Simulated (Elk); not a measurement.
# Single-point calculation of GdP (part 2 of 2)

The same run, continued: GdP (Fm-3m, 2 atoms in the cell); DFT, LDA (Perdew-Wang), all-electron APW+lo, Dirac cores, scalar-relativistic bands, spin-polarised (Elk 11.2.3 (patched build)); R·Gmax 7.5, 8×8×8 k-mesh, collinear spins. The structure derives from a Materials Project entry. It belongs to a series of runs on one base structure; here: magnetic structure factors without spin-orbit coupling, Elk.

Geometry of the input (Å; fractional positions):
```
0.0000  2.8699  2.8699
2.8699  0.0000  2.8699
2.8699  2.8699  0.0000
Gd 0.0000  0.0000  0.0000
P  0.5000  0.5000  0.5000
```

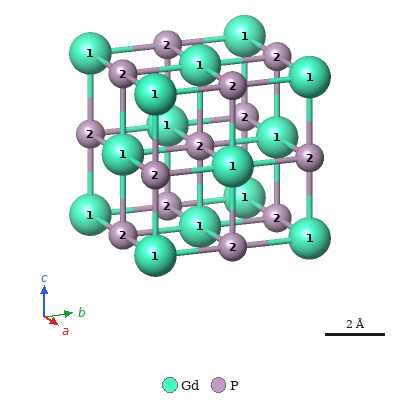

Figure 1. The structure (ball-and-stick view of the cell 4 times as large as that of the calculation, set on its symmetry axes, seen slightly off an axis; atoms are numbered from 1 in the order of the input).

**INFO.OUT, continued**
```
Energies :
 Fermi                       :     0.11335016785599
 sum of occupied eigenvalues :     -7137.3810960231
 electron kinetic            :      12628.696434552
 core electron kinetic       :      12407.628014159
 Coulomb                     :     -23980.040710232
 Coulomb potential           :     -19411.118618523
 nuclear-nuclear             :     -1009.6753277989
 electron-nuclear            :     -26546.937925539
 Hartree                     :      3576.5725431054
 Madelung                    :     -14274.481400971
 xc potential                :     -354.42310437745
 xc effective B-field        :    -0.63600141155693
 external B-field            :      0.0000000000000
 exchange                    :     -257.36706905055
 correlation                 :     -7.5117332481468
 electron entropic           :    -0.38294487967917E-04
 total energy                :     -11616.223116273
 (external B-field energy excluded from total)

Charges :
 core                        :    56.00000000
 valence                     :    23.00000000
 interstitial                :    3.460681652
 muffin-tins (core leakage)
  species : 1 (Gd)
   atom 1                    :    61.87823342     (  0.9433976402E-05)
  species : 2 (P)
   atom 1                    :    13.66108493     (  0.3217347242E-03)
 total in muffin-tins        :    75.53931835
 total calculated charge     :    78.99902977
 total charge                :    79.00000000
 error                       :   0.9702335967E-03

Moments :
 interstitial                :   0.7629200312E-01
 muffin-tins
  species : 1 (Gd)
   atom 1                    :    6.959990447
  species : 2 (P)
   atom 1                    :  -0.3634420929E-01
 total in muffin-tins        :    6.923646238
 total moment                :    6.999938241

RMS change in Kohn-Sham potential (target) :   0.7269477965     (  0.1000000000E-05)
Absolute change in total energy (target)   :    1.658403931     (  0.1000000000E-04)

[... loops left out ...]

┌──────────────────┐
│ Loop number : 17 │
└──────────────────┘

Energies :
 Fermi                       :     0.23691200758595
 sum of occupied eigenvalues :     -7129.1521251767
 electron kinetic            :      12631.686105394
 core electron kinetic       :      12409.756432830
 Coulomb                     :     -23980.947832261
 Coulomb potential           :     -19409.491395359
 nuclear-nuclear             :     -1009.6753277989
 electron-nuclear            :     -26550.443089266
 Hartree                     :      3579.1705848035
 Madelung                    :     -14276.202134581
 xc potential                :     -350.71441891570
 xc effective B-field        :    -0.63241556859552
 external B-field            :      0.0000000000000
 exchange                    :     -257.35428853496
 correlation                 :     -7.5102181959695
 electron entropic           :    -0.49450381585833E-04
 total energy                :     -11614.126283049
 (external B-field energy excluded from total)

Charges :
 core                        :    56.00000000
 valence                     :    23.00000000
 interstitial                :    3.560253662
 muffin-tins (core leakage)
  species : 1 (Gd)
   atom 1                    :    62.05946565     (  0.9413076071E-05)
  species : 2 (P)
   atom 1                    :    13.38028069     (  0.3190657802E-03)
 total in muffin-tins        :    75.43974634
 total calculated charge     :    78.99910725
 total charge                :    79.00000000
 error                       :   0.8927521694E-03

Moments :
 interstitial                :   0.7699211379E-01
 muffin-tins
  species : 1 (Gd)
   atom 1                    :    6.958375046
  species : 2 (P)
   atom 1                    :  -0.5357302719E-01
 total in muffin-tins        :    6.904802019
 total moment                :    6.981794132

RMS change in Kohn-Sham potential (target) :   0.1121942903E-06 (  0.1000000000E-05)
Absolute change in total energy (target)   :   0.7270609785E-06 (  0.1000000000E-04)

Convergence targets achieved

┌──────────────────┐
│ Loop number : 18 │
└──────────────────┘

Energies :
 Fermi                       :     0.23691202673897
 sum of occupied eigenvalues :     -7129.1521250099
 electron kinetic            :      12631.686106061
 core electron kinetic       :      12409.756432139
 Coulomb                     :     -23980.947836129
 Coulomb potential           :     -19409.491392461
 nuclear-nuclear             :     -1009.6753277989
 electron-nuclear            :     -26550.443099885
 Hartree                     :      3579.1705915552
 Madelung                    :     -14276.202139898
 xc potential                :     -350.71442275637
 xc effective B-field        :    -0.63241552418214
 external B-field            :      0.0000000000000
 exchange                    :     -257.35428868672
 correlation                 :     -7.5102182013038
 electron entropic           :    -0.49450430627126E-04
 total energy                :     -11614.126286406
 (external B-field energy excluded from total)

Charges :
 core                        :    56.00000000
 valence                     :    23.00000000
 interstitial                :    3.560253657
 muffin-tins (core leakage)
  species : 1 (Gd)
   atom 1                    :    62.05946574     (  0.9413076604E-05)
  species : 2 (P)
   atom 1                    :    13.38028060     (  0.3190657805E-03)
 total in muffin-tins        :    75.43974634
 total calculated charge     :    78.99910725
 total charge                :    79.00000000
 error                       :   0.8927521446E-03

Moments :
 interstitial                :   0.7699279125E-01
 muffin-tins
  species : 1 (Gd)
   atom 1                    :    6.958374855
  species : 2 (P)
   atom 1                    :  -0.5357324308E-01
 total in muffin-tins        :    6.904801612
 total moment                :    6.981794403

┌──────────────────────────────┐
│ Self-consistent loop stopped │
└──────────────────────────────┘

Warning : core states of species 2 leak from the muffin-tin :   0.3190657805E-03

Wrote STATE.OUT
```

**File EVALCORE.OUT**
```
Species :    1 (Gd), atom :    1
 n =  1, l =  0, k =  1 :   -1837.154875
 n =  2, l =  0, k =  1 :   -302.8077641
 n =  2, l =  1, k =  1 :   -287.6047351
 n =  2, l =  1, k =  2 :   -262.0610906
 n =  3, l =  0, k =  1 :   -66.71112574
 n =  3, l =  1, k =  1 :   -60.11100144
 n =  3, l =  1, k =  2 :   -54.87314517
 n =  3, l =  2, k =  2 :   -43.43929350
 n =  3, l =  2, k =  3 :   -42.29697905
 n =  4, l =  0, k =  1 :   -13.00731365
 n =  4, l =  1, k =  1 :   -10.43895891
 n =  4, l =  1, k =  2 :   -9.267153331
 n =  4, l =  2, k =  2 :   -5.029266975
 n =  4, l =  2, k =  3 :   -4.817531384

Species :    2 (P), atom :    1
 n =  1, l =  0, k =  1 :   -75.77799934
 n =  2, l =  0, k =  1 :   -5.862059950
 n =  2, l =  1, k =  1 :   -4.096319574
 n =  2, l =  1, k =  2 :   -4.062728154
```

**File LINENGY.OUT**
```
Species : 1 (Gd), atom : 1
 APW functions :
  l = 0, energy derivative = 0 :   0.1500000000
  l = 1, energy derivative = 0 :   0.1500000000
  l = 2, energy derivative = 0 :   0.1500000000
  l = 3, energy derivative = 0 :   0.1500000000
  l = 4, energy derivative = 0 :   0.1500000000
  l = 5, energy derivative = 0 :   0.1500000000
  l = 6, energy derivative = 0 :   0.1500000000
  l = 7, energy derivative = 0 :   0.1500000000
  l = 8, energy derivative = 0 :   0.1500000000
  l = 9, energy derivative = 0 :   0.1500000000
 local-orbital functions :
  l.o. = 1, l = 0, energy derivative = 0 :   0.1500000000
  l.o. = 1, l = 0, energy derivative = 1 :   0.1500000000
  l.o. = 2, l = 1, energy derivative = 0 :   0.1500000000
  l.o. = 2, l = 1, energy derivative = 1 :   0.1500000000
  l.o. = 3, l = 2, energy derivative = 0 :   0.1500000000
  l.o. = 3, l = 2, energy derivative = 1 :   0.1500000000
  l.o. = 4, l = 3, energy derivative = 0 :   0.1500000000
  l.o. = 4, l = 3, energy derivative = 1 :   0.1500000000
  l.o. = 5, l = 3, energy derivative = 0 :   0.1500000000
  l.o. = 5, l = 3, energy derivative = 0 :   0.1803236160
  l.o. = 6, l = 0, energy derivative = 0 :   0.1500000000
  l.o. = 6, l = 0, energy derivative = 0 :   -1.338635909
  l.o. = 7, l = 1, energy derivative = 0 :   0.1500000000
  l.o. = 7, l = 1, energy derivative = 0 :  -0.5099923851
  l.o. = 8, l = 3, energy derivative = 0 :   0.1500000000
  l.o. = 8, l = 3, energy derivative = 1 :   0.1500000000
  l.o. = 8, l = 3, energy derivative = 2 :   0.1500000000

Species : 2 (P), atom : 1
 APW functions :
  l = 0, energy derivative = 0 :   0.1500000000
  l = 1, energy derivative = 0 :   0.1500000000
  l = 2, energy derivative = 0 :   0.1500000000
  l = 3, energy derivative = 0 :   0.1500000000
  l = 4, energy derivative = 0 :   0.1500000000
  l = 5, energy derivative = 0 :   0.1500000000
  l = 6, energy derivative = 0 :   0.1500000000
  l = 7, energy derivative = 0 :   0.1500000000
  l = 8, energy derivative = 0 :   0.1500000000
  l = 9, energy derivative = 0 :   0.1500000000
 local-orbital functions :
  l.o. = 1, l = 0, energy derivative = 0 :   0.1500000000
  l.o. = 1, l = 0, energy derivative = 1 :   0.1500000000
  l.o. = 2, l = 1, energy derivative = 0 :   0.1500000000
  l.o. = 2, l = 1, energy derivative = 1 :   0.1500000000
  l.o. = 3, l = 0, energy derivative = 0 :   0.1500000000
  l.o. = 3, l = 0, energy derivative = 0 :   0.2097402697
```

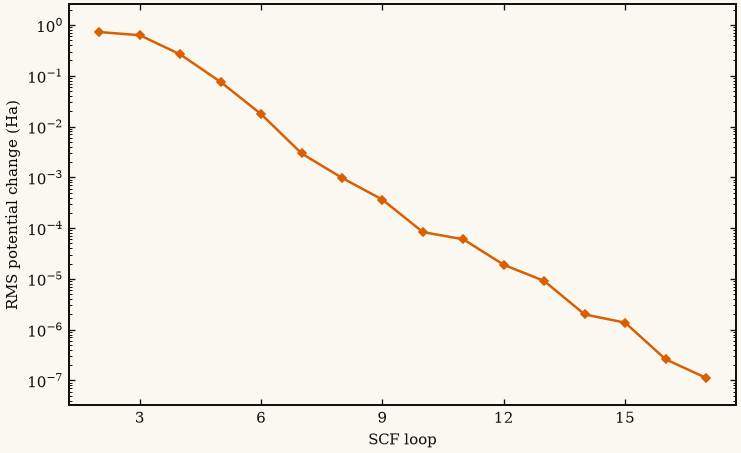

Figure 2. Convergence of the self-consistent field: RMS potential change against the SCF loop. The residual falls at every step.

**Key numbers**

| quantity | value |
| --- | --- |
| outcome | converged |
| space group (tolerance 0.01 Å) | Fm-3m (225) |
| total energy | −11614.126286 hartree |
| Fermi energy | 0.236912 hartree |
| hardware | 2 threads of Intel Xeon (Sapphire Rapids), 64 GiB of memory available, shared host |
| wall time | 39 s (CPU time 73 s) |
| peak memory | 0.1 GiB |

**Notes**

The electronic state found may not be the lowest one. The program warns: core states of species 2 leak from the muffin-tin.
